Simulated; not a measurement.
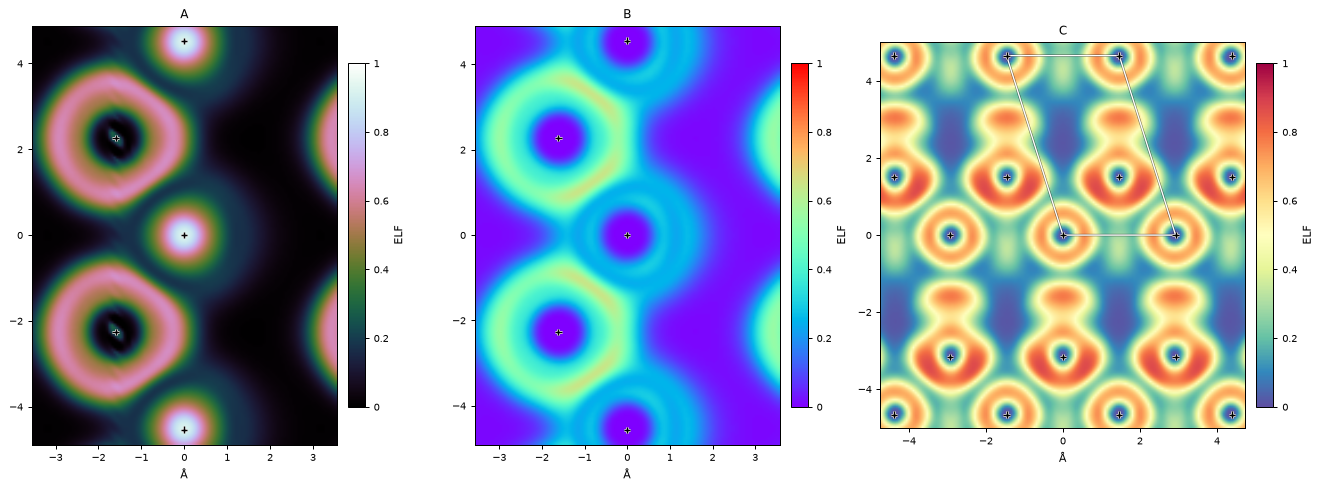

The electron localisation function of 3 systems, each on a plane through atoms (crosses mark nuclei in the plane).

Computed with DFT LDA, scalar-relativistic, plane waves, PAW.

System 1: InSb, the (011) plane of the conventional cell. Space group F-43m.

```yaml
crystal:
  lattice:
    - [6.45012, 0.00000, 0.00000]
    - [0.00000, 0.00000, -6.45012]
    - [0.00000, 6.45012, 0.00000]
  atoms:
    - { symbol: In, position: [0.50000, 0.50000, 0.00000] }
    - { symbol: In, position: [0.00000, 0.50000, 0.50000] }
    - { symbol: In, position: [0.00000, 0.00000, 0.00000] }
    - { symbol: In, position: [0.50000, 0.00000, 0.50000] }
    - { symbol: Sb, position: [0.75000, 0.75000, 0.25000] }
    - { symbol: Sb, position: [0.25000, 0.75000, 0.75000] }
    - { symbol: Sb, position: [0.25000, 0.25000, 0.25000] }
    - { symbol: Sb, position: [0.75000, 0.25000, 0.75000] }
```

System 2: CdTe, the (011) plane of the conventional cell. Space group F-43m.

```xyz
8
Lattice="6.4100 0.0000 0.0000 0.0000 0.0000 -6.4100 0.0000 6.4100 0.0000" Properties=species:S:1:pos:R:3 pbc="T T T"
Cd    3.2050    0.0000   -3.2050
Cd    0.0000    3.2050   -3.2050
Cd    0.0000    0.0000    0.0000
Cd    3.2050    3.2050    0.0000
Te    4.8075    1.6025   -4.8075
Te    1.6025    4.8075   -4.8075
Te    1.6025    1.6025   -1.6025
Te    4.8075    4.8075   -1.6025
```

System 3: WN₂, the (101) plane of the conventional cell. Space group P-6m2; a cell that goes back to a database of computed crystals (as listed there, or changed since), not necessarily the ambient phase; computed pressure about −16 GPa in this cell.

```
W N
1.0
     2.92532    0.00000    0.00000
    -1.46266    2.53340    0.00000
     0.00000    0.00000    3.91260
W N
1 2
Cartesian
  1.4627 0.8445 1.9563
  0.0000 0.0000 3.2015
  0.0000 0.0000 0.7111
```

### Which map belongs to which system?

Panel A is system 2, CdTe: the plane holds Cd and Te. Cd–Te (2.78 Å): the ELF is about 0.50 at the midpoint and 0.20 at its lowest between the atoms. Panel B is system 1, InSb: the plane holds In and Sb. In–Sb (2.79 Å): the ELF peaks at about 0.65 between the atoms. Panel C is system 3, WN₂: the plane holds W and N. W–N (2.10 Å): the ELF peaks at about 0.85 in the valence shell of N, 0.7 Å from its nucleus, and is about 0.25 at the midpoint.

Wall times: LDA cell relaxation (2 runs, 2 atoms), 19 s to 1.9 min each; LDA single point (3 atoms), 84 s. They ran on one thread of AMD EPYC 7571 or Intel Xeon at 2.5 GHz (Skylake/Cascade Lake). Launch command of the longest: `dft run input.yaml --threads 1 --pin off --max-ram 3072MiB --backend cpu --events-out ev --progress --plain --runs-dir out`. This isn't a like-for-like benchmark. The hosts were shared, and the program was a development build.
